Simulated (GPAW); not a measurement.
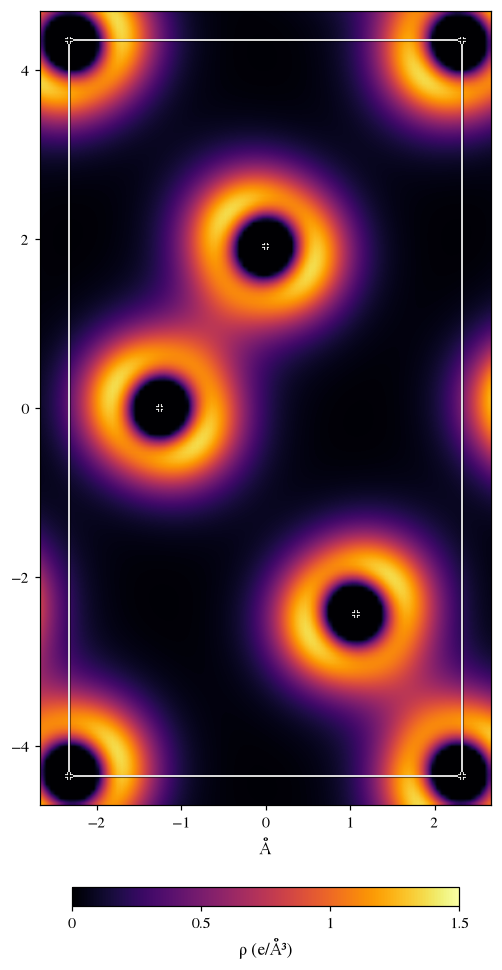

The valence pseudo-density on a plane through atoms (crosses mark nuclei in the plane).

Level of theory: Kohn-Sham DFT of a periodic cell, PBEsol, PAW data sets made by gpaw-setup for the functional in GPAW.

Candidates:
A. ZnSe, a = 5.67 Å, b = 5.67 Å, c = 5.67 Å, α = 90.00°, β = 90.00°, γ = 90.00°. Space group F-43m.
B. Br, a = 6.73 Å, b = 4.65 Å, c = 8.70 Å, α = 90.00°, β = 90.00°, γ = 90.00°. Space group Cmce; not relaxed (largest force 0.9 eV/Å).
C. AlAu, a = 3.22 Å, b = 3.22 Å, c = 3.22 Å, α = 90.00°, β = 90.00°, γ = 90.00°. Space group Pm-3m; a cell that goes back to a database of computed crystals (as listed there, or changed since), not necessarily the ambient phase; computed pressure about −5 GPa in this cell.

Q: Which system is this?

A: Candidate B: Br on the (100) plane of the conventional cell, which holds Br. Br–Br (2.29 Å): the density is about 0.75 e/Å³ at the midpoint.

Timing: 3 timed runs behind this (PBEsol single point; inputs of 2 to 4 atoms) took 16 to 68 s of wall time each, on one thread of Arm Neoverse V1 or Arm Neoverse V2. The hosts were shared, so the times are rough.
